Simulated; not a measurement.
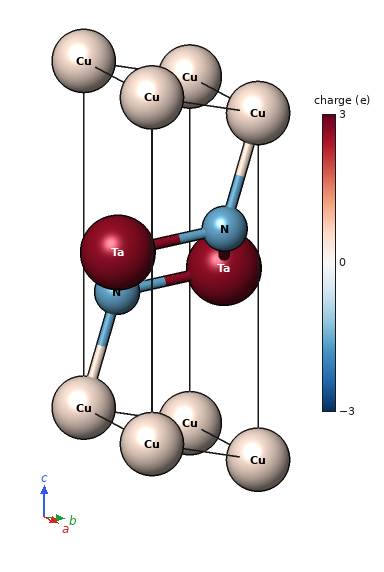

Ball-and-stick representation of a periodic structure, projected slightly off an axis. Atoms at the boundary of the simulation cell (the box) are drawn once for each face, edge or corner they touch. The atoms of this TaCuN$_{2}$ cell are coloured by their Bader charge.

Run with DFT, PAW plane waves, PBE and these settings: E_cut = 420 eV, the zone sampled with 10×10×10 points, Fermi-Dirac smearing of 0.1 eV, no spin polarisation. The pressure of the cell is 12 GPa.

Question: What charges do the elements carry?

Answer: Most positive: Ta; most negative: N. Charges: about Ta +2.6 e; Cu +0.4 e; N -1.5 e.

Note that this is a measured structure from the Crystallography Open Database, scaled to 104.7 % of the listed volume, and that it hasn't been relaxed. It was run through an electronic-structure code as a DFT input.

At this level of theory the cell isn't at rest (compressed, at 12 GPa and force components up to 5.6 eV/Å), so its distances can differ from those at equilibrium, the more so the softer the solid.

The run behind this (4 atoms in its input) took 37 s of wall time on one thread (processor not recorded). The program was a development build.
